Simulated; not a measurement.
**Run report: TiSi2, single-point calculation**

System: TiSi2 (Cmcm, 6 atoms in the cell).
Method: DFT PBEsol, scalar-relativistic, plane waves, PAW, no spin polarisation.

The structure derives from a Materials Project entry. Figures and captions count atoms from 1; the log counts them from 0 in places.

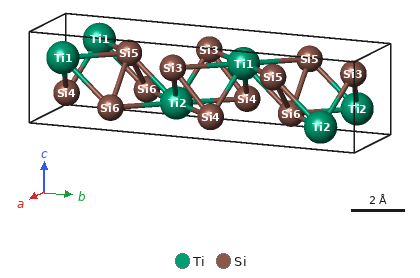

**Figure 1.** The input geometry (ball-and-stick view of the cell 2 times as large as that of the calculation, set on its symmetry axes, seen slightly off an axis; atoms are numbered from 1 in the order of the input). Near neighbours in the crystal (not all of them lie inside the picture): Ti has 10 Si at 2.58 to 2.81 Å; Si has 2 Si at 2.38 Å and 6 Ti at 2.58 to 2.81 Å; Si has 4 Si at 2.51 Å and 4 Ti at 2.66 to 2.67 Å.

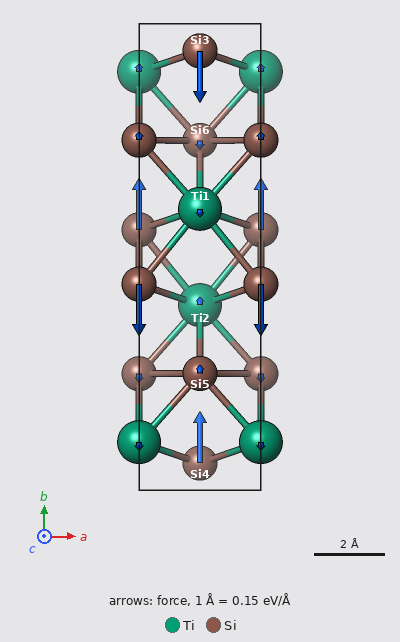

**Figure 2.** Forces on the atoms as blue arrows (ball-and-stick view of the cell 2 times as large as that of the calculation, set on its symmetry axes, along the c axis; atoms are numbered from 1 in the order of the input). The largest act on Si3, Si4 (0.23 eV/Å). The geometry is not a stationary point of this energy.

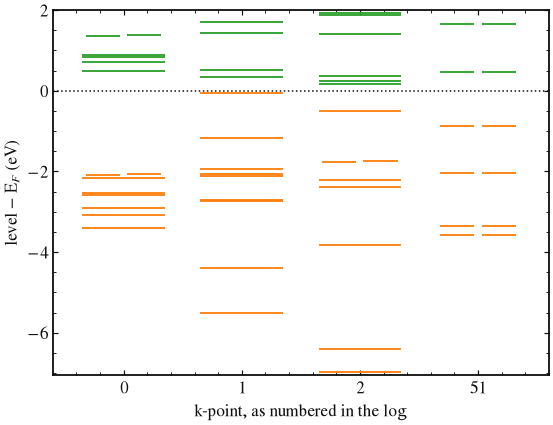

**Figure 3.** Kohn–Sham levels near the Fermi level (dotted) at the few k-points that the log prints; levels within 0.02 eV of each other stand side by side. The system is metallic on the full mesh.

These pictures come from the run below.

### The input
```yaml
crystal:
  lattice:
    - [1.765105025, -6.759281535, 0.0]
    - [1.765105025, 6.759281535, 0.0]
    - [0.0, 0.0, 3.56517397]
  atoms:
    - { symbol: Ti, position: [0.89688192, 0.10311808, 0.75] }
    - { symbol: Ti, position: [0.10311808, 0.89688192, 0.25] }
    - { symbol: Si, position: [0.55825145, 0.44174855, 0.75] }
    - { symbol: Si, position: [0.44174855, 0.55825145, 0.25] }
    - { symbol: Si, position: [0.24968518, 0.75031482, 0.75] }
    - { symbol: Si, position: [0.75031482, 0.24968518, 0.25] }
basis:
  ecutwfc: 420
kpoints:
  mp_grid: { grid: [6, 6, 6] }
hamiltonian:
  xc: pbesol
scf:
  occupations: { method: gaussian, width: 0.1 }
output:
  forces: true
  stress: true
  eigenvalues: true
```

Launch command:
```bash
dft run input.yaml --threads 1 --pin off --max-ram 2560MiB --backend cpu --events-out ev --progress --plain --runs-dir out
```

### Output
```
Engine: dft, aarch64-unknown-linux-gnu
Pseudopotentials: kind: paw
Pseudopotential: Ti, paw, valence charge 12, recommended cutoff 420 eV (normal), Ti.paw
Pseudopotential: Si, paw, valence charge 4, recommended cutoff 420 eV (normal), Si.paw
Functional definition: PBEsol
  exchange = pbesol_x
  correlation = pbesol_c
Crystal: 6 atoms, lattice volume = 85.071 Å³
Basis set: ecut = 420 eV, 1669 PW (Γ), exchange–correlation on 96×96×48 points (8 copies of the dense FFT grid, shifted against one another)
Bands: 26, of which v1, the nominal top of the filled ones, is band 20 counted from 1 (19 counted from 0)
Symmetry: 8 space group operations
Space group: Cmcm (ITA 63), of the structure as read, at distance tolerance 4.4e-5 Å
k-points: 52 of 216
Non-local potential: Ti, projectors of the file, l = 0: 3, l = 1: 2, l = 2: 3, l = 3: 1
Non-local potential: Si, projectors of the file, l = 0: 2, l = 1: 2, l = 2: 2
PAW form: soft (Blöchl's): semilocal exchange-correlation on the pseudo side does not see the compensation charge
PAW frozen core: Ti, regenerated for the run's functional, and the local potential with it (the file was generated under x = pbe(κ = 0.804, μ = 0.2195149727645171), c = pbe(β = 0.06672455060314922))
PAW frozen core: Si, regenerated for the run's functional, and the local potential with it (the file was generated under x = pbe(κ = 0.804, μ = 0.2195149727645171), c = pbe(β = 0.06672455060314922))
PAW one-centre angular grid: Ti, 590 points (default); XC on 64 Gauss nodes
PAW one-centre angular grid: Si, 110 points (default); XC on 64 Gauss nodes
Initial density: superposition of atomic densities (neutral atoms: chi_scale 0, normalization atom), corrected by the library's trained network
Initial wavefunctions: pseudopotential atomic-orbital guess
Functional: x = pbesol(κ = 0.804, μ = 0.12345679012345678), c = pbesol(β = 0.046)
SCF iter   1: F=—  HF=-7437.788974 eV  |F-HF|=—  |Δ(HF+E_count)|=         —  Δρ=5.24e-3  dr2=4.25e-2  ethr=1.77e-3  ⟨swp⟩=6.2  Hψ=6732  notcnv=0
preconditioner: auto → Kerker (q_TF=auto, 2.406 Å⁻¹)  [metal: Δε(μ)=0.030 eV  Ē_g=6.420 eV  σ=0.100 eV  W_gap=0.17  n_scr=18 (ndim 8)  ℏωp=19.7 eV  f_vac=0.000  D(μ)=1.97/eV (n_scr^D=14)]
SCF iter   2: F=—  HF=-7437.783628 eV  |F-HF|=—  |Δ(HF+E_count)|=   5.35e-3  Δρ=2.74e-3  dr2=1.22e-2  ethr=1.06e-4  ⟨swp⟩=1.1  Hψ=1771  notcnv=0
SCF iter   3: F=—  HF=-7437.781591 eV  |F-HF|=—  |Δ(HF+E_count)|=   2.04e-3  Δρ=3.79e-4  dr2=4.15e-4  ethr=3.04e-5  ⟨swp⟩=2.4  Hψ=1755  notcnv=0
SCF iter   4: F=—  HF=-7437.781520 eV  |F-HF|=—  |Δ(HF+E_count)|=   7.09e-5  Δρ=1.27e-4  dr2=2.59e-5  ethr=1.04e-6  ⟨swp⟩=2.1  Hψ=1658  notcnv=0
SCF iter   5: F=—  HF=-7437.781583 eV  |F-HF|=—  |Δ(HF+E_count)|=   6.28e-5  Δρ=3.23e-5  dr2=1.66e-6  ethr=6.47e-8  ⟨swp⟩=2.1  Hψ=1718  notcnv=0
SCF iter   6: F=-7437.781582 eV  HF=-7437.781582 eV  |F-HF|=3.46e-8  |Δ(HF+E_count)|=   2.13e-7  Δρ=7.29e-6  dr2=6.02e-8  ethr=2.50e-10  ⟨swp⟩=7.2  Hψ=6474  notcnv=0
SCF 1 converged in 6 iterations: F = -7437.781582 eV  dr2 = 6.02e-8
  greatest PAW one-centre occupation: 0.999 electrons in one spin orbital (limit 2), on the Ti atom at site 1 (counted from 0), in its partial waves of l = 0
SCF converged after 6 iterations
Free energy (F): -7437.781582 eV
Harris-Foulkes:  -7437.781582 eV  (|F-HF|=3.46e-8)
Internal energy: -7437.771580 eV  (E = F + TS)
E sigma→0 (E₀):  -7437.776581 eV
Entropy (-TS):   -0.010003 eV (-1.667 meV/atom)
Fermi energy:    12.872292 eV
--- Per-component energies (eV) ---
  E_band       = -224.407187
  E_kinetic    = 720.200449
  E_local      = -2071.945581  (includes V_loc(G=0)·N_el)
  E_nonlocal   = 121.518565
  E_hartree    = 899.628702
  E_xc         = -420.319996
  E_vxc        = -441.164539  (∫ρ·V_xc dr)
  E_paw        = -4041.441052  (= ΣΔE_a)
  E_vpaw       = -352.271747  (= ΣTr[D̂ρ^β])
  E_aug_tail   = 0.000267  (compensation charges beyond the density's cutoff)
  E_ewald      = -2645.817945
  E_core_change = 0.405011  (= ΣΔE_core)
  E_smearing   = -0.010003  (= −TS)
  E_closure    = -0.000000  (closes the sum)
  Σ components = -7437.781582   (vs F -7437.781582, Δ=0.00e0)
--- Forces (eV/Å), atoms counted from 1 ---
  atom   1  Ti     0.00000000    -0.03897854     0.00000000
  atom   2  Ti     0.00000000     0.03897854     0.00000000
  atom   3  Si     0.00000000    -0.22861061     0.00000000
  atom   4  Si     0.00000000     0.22861061     0.00000000
  atom   5  Si     0.00000000     0.04046885     0.00000000
  atom   6  Si     0.00000000    -0.04046885     0.00000000
  max |Σ_I F_I| component: 0.00e0 eV/Å
--- Stress (GPa, compression-positive) ---
       -2.083146       0.000000       0.000000
        0.000000      -2.440628       0.000000
        0.000000       0.000000      -1.920793
  P = ⅓ Tr σ = -2.1482 GPa (-21.482 kbar)
--- Band table (eV; the first three rows and the last of 52) ---
  k-point 0: bands = ["-43.6765", "-43.6669", "-20.1439", "-20.1017", "-20.0888", "-20.0885", "-20.0618", "-20.0537", "-0.2046", "2.0131", "4.3379", "9.4646", "9.7898", "9.9698", "10.2913", "10.3263", "10.7000", "10.7900", "10.8074", "13.3540", "13.5906", "13.7094", "13.7678", "14.2283", "14.2440", "14.9883"]
  k-point 1: bands = ["-43.6749", "-43.6666", "-20.1398", "-20.1078", "-20.0994", "-20.0879", "-20.0762", "-20.0533", "0.1244", "2.2903", "4.6239", "7.3584", "8.4693", "10.1450", "10.1737", "10.7600", "10.8089", "10.9244", "11.7043", "12.8146", "13.2257", "13.3891", "14.2968", "14.5846", "14.9747", "15.0081"]
  k-point 2: bands = ["-43.6713", "-43.6665", "-20.1428", "-20.1405", "-20.0940", "-20.0906", "-20.0874", "-20.0609", "1.0890", "3.1146", "4.4958", "5.9043", "6.4571", "9.0384", "10.4872", "10.6549", "11.1173", "11.1275", "12.3782", "13.0434", "13.1054", "13.2288", "14.2839", "14.7487", "14.7946", "14.9342"]
  k-point 51: bands = ["-43.6679", "-43.6679", "-20.1570", "-20.1570", "-20.0892", "-20.0892", "-20.0747", "-20.0747", "3.0262", "3.0262", "3.6129", "3.6129", "9.2843", "9.2843", "9.5225", "9.5225", "10.8441", "10.8441", "12.0014", "12.0014", "13.3455", "13.3455", "14.5409", "14.5409", "15.3001", "15.3001"]
```

### Key numbers

```tsv
quantity	value
outcome	converged
space group (tolerance 0.01 Å)	Cmcm (63)
electrons treated	40
free energy	−7437.7816 eV
Fermi energy	12.872 eV
gap on the k-point mesh	none (metallic)
pressure	−2.15 GPa
largest force (length of the vector)	0.229 eV/Å
hardware	1 thread of Arm Neoverse V1, 24 GiB of memory available, shared host
wall time	6.7 s
peak memory	0.4 GiB
```
